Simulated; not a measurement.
```cif
data_structure
_symmetry_space_group_name_H-M 'P 1'
_symmetry_Int_Tables_number 1
_cell_length_a 11.6428
_cell_length_b 5.4695
_cell_length_c 3.8675
_cell_angle_alpha 90.000
_cell_angle_beta 94.764
_cell_angle_gamma 90.000
_cell_volume 245.44
loop_
_atom_site_label
_atom_site_type_symbol
_atom_site_fract_x
_atom_site_fract_y
_atom_site_fract_z
_atom_site_occupancy
Si1 Si 0.75000 0.12500 0.93750 1
Si2 Si 0.91667 0.62500 0.47917 1
Si3 Si 0.08333 0.12500 0.02083 1
Si4 Si 0.25000 0.62500 0.56250 1
Si5 Si 0.41667 0.12500 0.10417 1
Si6 Si 0.58333 0.62500 0.39583 1
Si7 Si 0.91667 0.87500 0.97917 1
Si8 Si 0.08333 0.37500 0.52083 1
Si9 Si 0.25000 0.87500 0.06250 1
Si10 Si 0.41667 0.37500 0.60417 1
Si11 Si 0.58333 0.87500 0.89583 1
Si12 Si 0.75000 0.37500 0.43750 1
```

Space group P2₁/c; not relaxed (largest force 1.1 eV/Å); PAW files of the earlier set (soft_1).

Level of theory: DFT PBE, scalar-relativistic, plane waves, PAW.

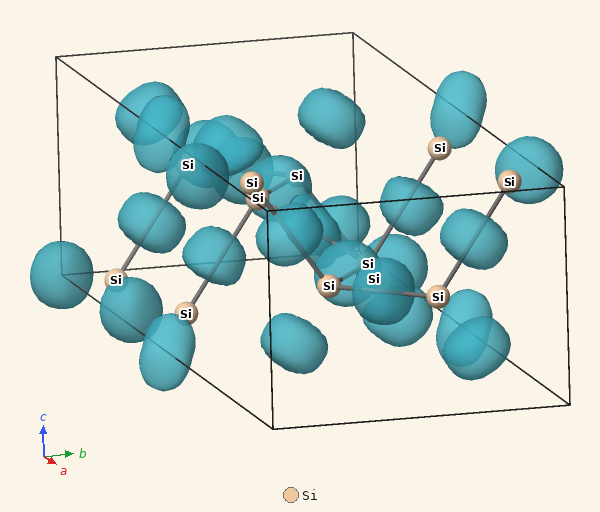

Si. Isosurface of the ELF at 0.85 (cyan), seen slightly off an axis. Core shells and regions of very low density are left out. Sticks mark near contacts.

In a PAW calculation such maps are meaningful between the atoms, not at the nuclei.

**Where are the electrons localised?**

The surface consists of 24 regions between bonded Si–Si atoms, counted in one cell of 12 atoms. Any copies at cell faces, edges or corners count once.

Values along some short contacts:
Si–Si (2.37 Å): the ELF peaks at about 0.95 between the atoms. Si–Si (2.56 Å): the ELF peaks at about 0.95 between the atoms.

**Does the calculation make it a metal, or give it a gap?**

It is gapless in this calculation (a metal or semimetal).

Cost: the PBE single point behind this (12 atoms in its input) needed 23 s of wall time on 2 threads of Arm Neoverse N1, with a peak memory of 0.56 GiB. Command: `dft run input.yaml --threads 2 --pin off --max-ram 4096MiB --backend cpu --events-out ev --progress --plain --runs-dir out`. The host was shared, so the time is rough. The program was a development build.
